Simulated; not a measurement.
System: TiMo, space group Cmmm (No. 65).

Starting cell:
```xyz
2
Lattice="1.5936 -2.3604 0.0000 1.5936 2.3604 0.0000 0.0000 0.0000 4.2507" Properties=species:S:1:pos:R:3 pbc="T T T"
Ti    1.5936    0.0000    2.1254
Mo    0.0000    0.0000    0.0000
```

How it was computed, with an electronic-structure code: homogeneous strain of a crystal along one Voigt pattern with engineering shear, fractional coordinates fixed, by plane-wave density functional theory with PAW datasets, free energies less that of the undisturbed cell; scalar-relativistic. Level: PBEsol, no spin polarisation.

wave cutoff 420 eV; k mesh 18×18×12; occupations Gaussian; smearing width 0.15 eV; k shift (0, 0, 0) (mesh steps); start as given; strain pattern (1, 1, 0, 0, 0, 0) (xx yy zz yz xz xy with engineering shear).

Describe the result: the energy change against strain. The strain takes the values −0.020, −0.010, 0.000, 0.005, 0.015.

The energy falls towards negative values, so the start isn't a stationary minimum along this path. The energy change rises from −13.74 meV/atom at strain −0.020 to 29.49 meV/atom at 0.015.

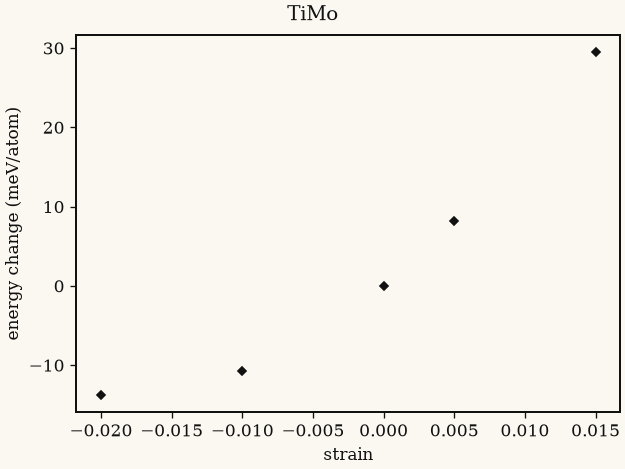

Limits of the calculation: reference crystal is not relaxed.

Run times: 5 of the runs behind this (PBEsol single point; inputs of 2 atoms) took 15 to 19 s of wall time each (median 15 s), on one thread (processor not recorded). The program was a development build.
